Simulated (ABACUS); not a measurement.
# Electronic-structure run, with input and output: Cu (part 1 of 2)

System: Cu (Fm-3m, 1 atom in the cell).
Method: Kohn-Sham DFT of a periodic cell, revPBE, PseudoDojo NC SR 0.5 PBE stringent, no spin polarisation (ABACUS 3.10.1).

The structure derives from an entry of the Crystallography Open Database.

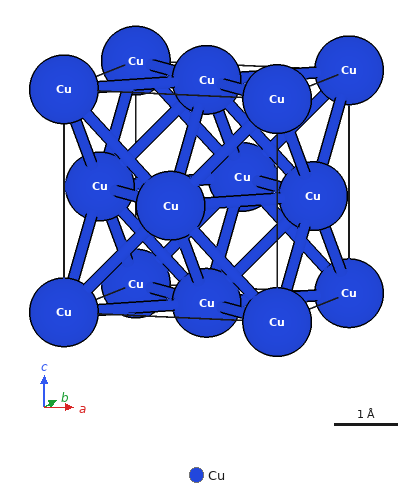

Figure 1. The structure (ball-and-stick view of the cell 4 times as large as that of the calculation, set on its symmetry axes, seen slightly off an axis).

The input
```
INPUT_PARAMETERS
suffix              Cu
calculation         scf
basis_type          pw
pseudo_dir          ./
symmetry            1
dft_functional      revpbe
ecutwfc             105
pseudo_rcut         7
nspin               1
nbands              20
ks_solver           dav
smearing_method     fd
smearing_sigma      0.00367493
scf_thr             1e-08
scf_nmax            100
mixing_type         broyden
mixing_beta         0.7
cal_force           1
cal_stress          1
out_chg             1
kpar                4
```

File STRU
```
ATOMIC_SPECIES
Cu 63.5460 Cu.upf

LATTICE_CONSTANT
1.8897261246

LATTICE_VECTORS
0.0000000000 1.8075000000 1.8075000000
1.8075000000 0.0000000000 1.8075000000
1.8075000000 1.8075000000 0.0000000000

ATOMIC_POSITIONS
Cartesian

Cu
0.0
1
0.0000000000 0.0000000000 0.0000000000 1 1 1
```

File KPT
```
K_POINTS
0
Gamma
10 10 10 0 0 0
```

Run on 4 threads of Intel Xeon Gold (Sapphire Rapids), 64 GiB of memory available, shared host.

Launched with:
```bash
OMP_NUM_THREADS=1 mpirun -np 4 abacus > log
```

The program's output
```
ABACUS v3.10.1

               Atomic-orbital Based Ab-initio Computation at UStc

 ------------------------------------------------------------------------------------

 READING GENERAL INFORMATION
                           global_out_dir = OUT.Cu/
                           global_in_card = INPUT
                               pseudo_dir = ./
                              orbital_dir =
                                    DSIZE = 4
                                    GSIZE = 1

 READING UNITCELL INFORMATION
                                    ntype = 1
                  lattice constant (Bohr) = 1.88973
              lattice constant (Angstrom) = 1

 READING ATOM TYPE 1
                               atom label = Cu
                      L=0, number of zeta = 1
                      L=1, number of zeta = 1
                      L=2, number of zeta = 1
             number of atom for this type = 1

                        TOTAL ATOM NUMBER = 1
CARTESIAN COORDINATES ( UNIT =       1.889726124600 Bohr ).
    atom                   x                   y                   z     mag                  vx                  vy                  vz
tauc_Cu1            0.0000000000        0.0000000000        0.0000000000  0.0000        0.0000000000        0.0000000000        0.0000000000

                          Volume (Bohr^3) = 79.7006
                             Volume (A^3) = 11.8104

 Lattice vectors: (Cartesian coordinate: in unit of a_0)
                   +0             +1.8075             +1.8075
              +1.8075                  +0             +1.8075
              +1.8075             +1.8075                  +0
 Reciprocal vectors: (Cartesian coordinate: in unit of 2 pi/a_0)
            -0.276625           +0.276625           +0.276625
            +0.276625           -0.276625           +0.276625
            +0.276625           +0.276625           -0.276625
 The esolver type has been set to : ksdft_pw

                PAO radial cut off (Bohr) = 7

 Read in pseudopotential file is Cu.upf
                     pseudopotential type = NC
          exchange-correlation functional = PBE
                 nonlocal core correction = 1
                        valence electrons = 19
                                     lmax = 2
                           number of zeta = 4
                     number of projectors = 6
                           L of projector = 0
                           L of projector = 0
                           L of projector = 1
                           L of projector = 1
                           L of projector = 2
                           L of projector = 2
 XC functional updated to : revpbe
          exchange-correlation functional = REVPBE
     initial pseudo atomic orbital number = 10

 SETUP THE ELECTRONS NUMBER
            electron number of element Cu = 19
      total electron number of element Cu = 19
            AUTOSET number of electrons:  = 19
                           occupied bands = 10
                                   NBANDS = 20
                                   NLOCAL = 9

%%%%%%%%%%%%%%%%%%%%%%%%%%%%%%%%%%%%%%%%%%%%%%%%%%%%%%%%%%%%%%%%%%%%%%%%%%%%%%%%%%%%%%%%%%%%%%%%%%%%%%%%%%
 Warning: the number of valence electrons in pseudopotential > 11 for Cu: [Ar] 3d10 4s1
 Pseudopotentials with additional electrons can yield (more) accurate outcomes, but may be less efficient.
 If you're confident that your chosen pseudopotential is appropriate, you can safely ignore this warning.
%%%%%%%%%%%%%%%%%%%%%%%%%%%%%%%%%%%%%%%%%%%%%%%%%%%%%%%%%%%%%%%%%%%%%%%%%%%%%%%%%%%%%%%%%%%%%%%%%%%%%%%%%%

 SETUP THE PLANE WAVE BASIS
 energy cutoff for charge/potential (unit:Ry) = 420
            fft grid for charge/potential = [ 32, 32, 32 ]
                        fft grid division = [ 1, 1, 1 ]
        big fft grid for charge/potential = [ 32, 32, 32 ]
                                     nbxx = 32768
                                     nrxx = 32768

 SETUP PLANE WAVES FOR CHARGE/POTENTIAL
                    number of plane waves = 11575
                         number of sticks = 673

 PARALLEL PW FOR CHARGE/POTENTIAL
     PROC   COLUMNS(POT)             PW
        1            673          11575
 --------------- sum -------------------
        1            673          11575
                            number of |g| = 167
                                  max |g| = 37.6486
                                  min |g| = 0

----------- Double Check Mixing Parameters Begin ------------
mixing_type: broyden
mixing_beta: 0.7
mixing_gg0: 1
mixing_gg0_min: 0.1
mixing_ndim: 8
----------- Double Check Mixing Parameters End ------------

 LATTICE VECTORS: (CARTESIAN COORDINATE: IN UNIT OF A0)
                   +0             +1.8075             +1.8075
              +1.8075                  +0             +1.8075
              +1.8075             +1.8075                  +0
                       right hand lattice = 1
                                   NORM_A = 2.55619
                                   NORM_B = 2.55619
                                   NORM_C = 2.55619
                           ALPHA (DEGREE) = 60
                           BETA  (DEGREE) = 60
                           GAMMA (DEGREE) = 60

 The lattice vectors have been changed (STRU_SIMPLE.cif)

(for optimal symmetric configuration:)
                             BRAVAIS TYPE = 3
                     BRAVAIS LATTICE NAME = 03. Cubic F (face-centered)
                                    ibrav = 3
                                    IBRAV = 3
                                  BRAVAIS = FACE CENTERED CUBIC
                       LATTICE CONSTANT A = 3.615
Original cell was already a primitive cell.
                        ROTATION MATRICES = 48
              PURE POINT GROUP OPERATIONS = 48
                   SPACE GROUP OPERATIONS = 48
                              POINT GROUP = O_h
               POINT GROUP IN SPACE GROUP = O_h

 SETUP K-POINTS
                                    nspin = 1
                   Input type of k points = Monkhorst-Pack(Gamma)
                                   nkstot = 1000
                       right hand lattice = 1
(for reciprocal lattice: )
                             BRAVAIS TYPE = 2
                     BRAVAIS LATTICE NAME = 02. Cubic I (body-centered)
                                    ibrav = 2
                       right hand lattice = 1
(for k-lattice: )
                             BRAVAIS TYPE = 2
                     BRAVAIS LATTICE NAME = 02. Cubic I (body-centered)
                                    ibrav = 2
                       right hand lattice = 1
                        ROTATION MATRICES = 48
                               nkstot_ibz = 47
K-POINTS REDUCTION ACCORDING TO SYMMETRY
     IBZ    DIRECT_X    DIRECT_Y    DIRECT_Z  WEIGHT  ibz2bz
       1  0.00000000  0.00000000  0.00000000  0.0010       0
       2  0.10000000  0.10000000  0.10000000  0.0080       1
       3  0.20000000  0.20000000  0.20000000  0.0080       2
       4  0.30000000  0.30000000  0.30000000  0.0080       3
       5  0.40000000  0.40000000  0.40000000  0.0080       4
       6  0.50000000  0.50000000  0.50000000  0.0040       5
       7  0.10000000  0.10000000  0.00000000  0.0060      11
       8  0.20000000  0.20000000  0.10000000  0.0240      12
       9  0.30000000  0.30000000  0.20000000  0.0240      13
      10  0.40000000  0.40000000  0.30000000  0.0240      14
      11  0.50000000  0.50000000  0.40000000  0.0240      15
      12  0.50000000  0.40000000  0.40000000  0.0240      16
      13  0.40000000  0.30000000  0.30000000  0.0240      17
      14  0.30000000  0.20000000  0.20000000  0.0240      18
      15  0.10000000  0.10000000  0.20000000  0.0120      19
      16  0.20000000  0.20000000  0.00000000  0.0060      22
      17  0.30000000  0.30000000  0.10000000  0.0240      23
      18  0.40000000  0.40000000  0.20000000  0.0240      24
      19  0.50000000  0.50000000  0.30000000  0.0240      25
      20 -0.40000000  0.40000000  0.40000000  0.0240      26
      21  0.50000000  0.30000000  0.30000000  0.0240      27
      22  0.40000000  0.20000000  0.20000000  0.0120      28
      23  0.30000000  0.30000000  0.00000000  0.0060      33
      24  0.40000000  0.40000000  0.10000000  0.0240      34
      25  0.50000000  0.50000000  0.20000000  0.0240      35
      26 -0.30000000  0.40000000  0.40000000  0.0240      36
      27 -0.40000000  0.30000000  0.30000000  0.0120      37
      28  0.40000000  0.40000000  0.00000000  0.0060      44
      29  0.50000000  0.50000000  0.10000000  0.0240      45
      30 -0.20000000  0.40000000  0.40000000  0.0120      46
[... 17 further k points ...]

                               nkstot now = 47
[... K-POINTS DIRECT COORDINATES: 47 rows ...]

           k-point number in this process = 12
       minimum distributed K point number = 11
[... stars of the k points ...]

[... K-POINTS CARTESIAN COORDINATES: 12 rows ...]

[... K-POINTS DIRECT COORDINATES: 12 rows ...]

 SETUP PLANE WAVES FOR WAVE FUNCTIONS
     energy cutoff for wavefunc (unit:Ry) = 105
              fft grid for wave functions = [ 32, 32, 32 ]
                    number of plane waves = 1837
                         number of sticks = 199

 PARALLEL PW FOR WAVE FUNCTIONS
     PROC   COLUMNS(POT)             PW
        1            199           1837
 --------------- sum -------------------
        1            199           1837

 SETUP NONLOCAL PSEUDOPOTENTIALS IN PLANE WAVE BASIS
 Cu non-local projectors:
 projector 1 L=0
 projector 2 L=0
 projector 3 L=1
 projector 4 L=1
 projector 5 L=2
 projector 6 L=2
      TOTAL NUMBER OF NONLOCAL PROJECTORS = 18

 Init Non-Local PseudoPotential table :
 Init Non-Local-Pseudopotential done.

                                     npwx = 1459

 Make real space PAO into reciprocal space.
       max mesh points in Pseudopotential = 701
     dq(describe PAO in reciprocal space) = 0.01
                                    max q = 1234

 number of pseudo atomic orbitals for Cu is 4
WARNING: norm of atomic wavefunction # 3 of atomic type Cu is 0.99994, renormalized
WARNING: norm of atomic wavefunction # 4 of atomic type Cu is 0.995767, renormalized

 -------------------------------------------
 SELF-CONSISTENT
 -------------------------------------------
                                 init_chg = atomic

 PW ALGORITHM --------------- ION=   1  ELEC=   1--------------------------------

 Density error is 0.26312462192
                          Error Threshold = 0.01
----------------------------------------------------------
     Energy           Rydberg                 eV
----------------------------------------------------------
 E_KohnSham     -386.5342336078      -5259.0680491295
 E_Harris       -396.2716654224      -5391.5526056946
 E_Fermi        1.3741774956         18.6966440035
----------------------------------------------------------

 PW ALGORITHM --------------- ION=   1  ELEC=   2--------------------------------

 Density error is 0.427573923274
                          Error Threshold = 0.00138486643116
----------------------------------------------------------
     Energy           Rydberg                 eV
----------------------------------------------------------
 E_KohnSham     -386.5942745938      -5259.8849486527
 E_Harris       -374.5357577603      -5095.8204102879
 E_Fermi        1.1715779655         15.9401359814
----------------------------------------------------------

 PW ALGORITHM --------------- ION=   1  ELEC=   3--------------------------------

 Density error is 0.000457045618184
                          Error Threshold = 0.00138486643116
----------------------------------------------------------
     Energy           Rydberg                 eV
----------------------------------------------------------
 E_KohnSham     -386.6649981571      -5260.8471920962
 E_Harris       -386.3883620698      -5257.0833650361
 E_Fermi        1.2523898201         17.0396376702
```
